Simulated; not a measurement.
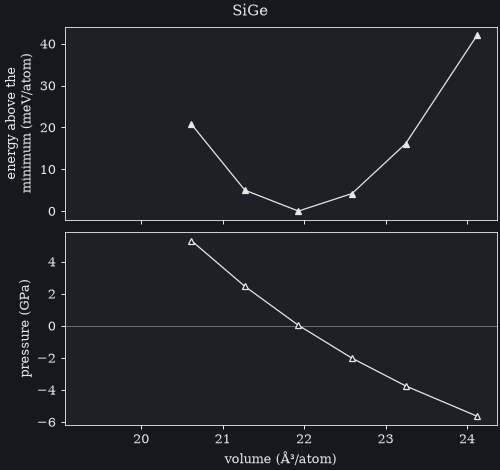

Plotted: energy above the minimum and pressure against volume for SiGe, space group F-43m (No. 216).

Starting cell:
```
Si Ge
1.0
     0.00000    2.79912    2.79912
     2.79912    0.00000    2.79912
     2.79912    2.79912    0.00000
Si Ge
1 1
Direct
  0.00000 0.00000 0.00000
  0.75000 0.75000 0.75000
```

Computed with an electronic-structure code: third-order Birch-Murnaghan fit to density functional energies at scaled volumes of the given relaxed cell, shape and atoms relaxed at each volume (as far as symmetry leaves them free); energies count from the fitted minimum; plane waves with PAW datasets, Γ-centred k mesh. Level: PBE, no spin polarisation.

- wave cutoff: 420 eV
- k mesh: 8×8×8
- occupations: Gaussian
- smearing width: 0.02 eV

The points at volume 19.300 Å³/atom and 19.957 Å³/atom are left out of the plot. What values does the calculation give there?

```
volume (Å³/atom)  energy above the minimum (meV/atom)  pressure (GPa)
          19.300                                 93.1           12.69
          19.957                                 49.4            8.71
```

Limits of the calculation: a crossing between the sampled k points may be missed; coarse k mesh.

Wall times with 2 atoms in the input, where recorded: PBE single point (7 runs), 1.7 to 2.5 s each; PBE cell relaxation, 10 s. They ran on one thread of Arm Neoverse V1. Each time covers all that its run computed. The hosts were shared, so the times are rough. The program was a development build.
